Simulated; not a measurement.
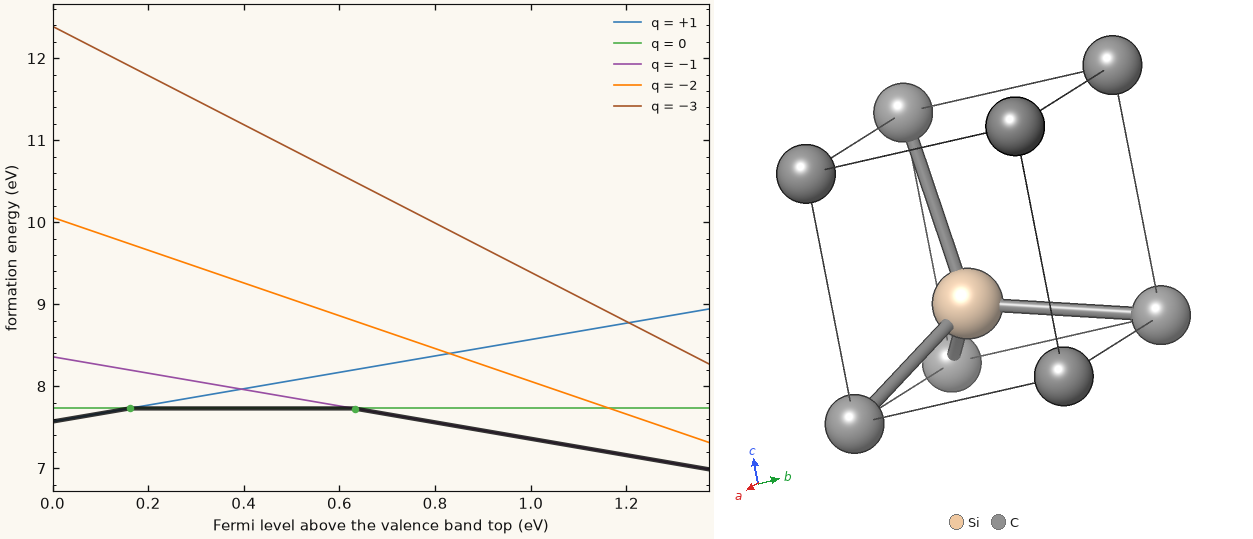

**Figure.** Formation energy of each charge state against the Fermi level for vacancy (removed Si) in SiC. The thick line follows the lowest charge state; the axis spans the host's computed gap. The cell is drawn beside the plot.

The stable charge changes at 0.16 eV (+1/0) and 0.63 eV (0/−1) above the valence band top. Of the charges run, the lowest is +1 at the valence band top, −1 at mid-gap and −1 at the conduction band bottom, 1.37 eV higher. With the Fermi level at mid-gap the formation energy is 7.7 eV against the elements' standard states.

Computed with an electronic-structure code: charge states of a point defect in a periodic supercell, each relaxed, energies over the elements' standard states with the Fermi level at the host's valence band top, point-charge and potential alignment terms added, no band filling term, levels over that top; plane waves with PAW datasets; energies extrapolated to zero smearing. Level: PBE, allowed.

host atoms in supercell 32; wave cutoff 420 eV; k mesh 2×2×2; occupations Gaussian; smearing width 0.01 eV; k shift (0.5, 0.5, 0.5) (mesh steps); start displacement 0 Å; defect kind vacancy; removed element Si; added element none; defect place (0.25, 0.25, 0.25) (fraction of the host cell vector); host gap 1.373 eV; static dielectric xx yy zz (10.39, 10.39, 10.39).

Cell as given: a = 3.097 Å, b = 3.097 Å, c = 3.097 Å, α = 60.00°, β = 60.00°, γ = 60.00°; 2 atoms.

Note: a crossing between the sampled k points may be missed; charged cell in a neutralising background; coarse k mesh; fractional moment from partly filled bands; narrow smearing for a metal; potential alignment in doubt; small supercell; symmetry that the supercell leaves at the site kept.

Wall times: PBE single point (32 atoms), 2.5 s; PBE relaxation (5 runs, 31 atoms), 20 to 26 s each. They ran on 4 threads of Arm Neoverse V1. Launch command: `dft run input.yaml --threads 4 --pin off --max-ram 6144MiB --backend cpu --events-out ev --progress --plain --runs-dir out`. This isn't a like-for-like benchmark. The machines were shared, and the program was a development build.
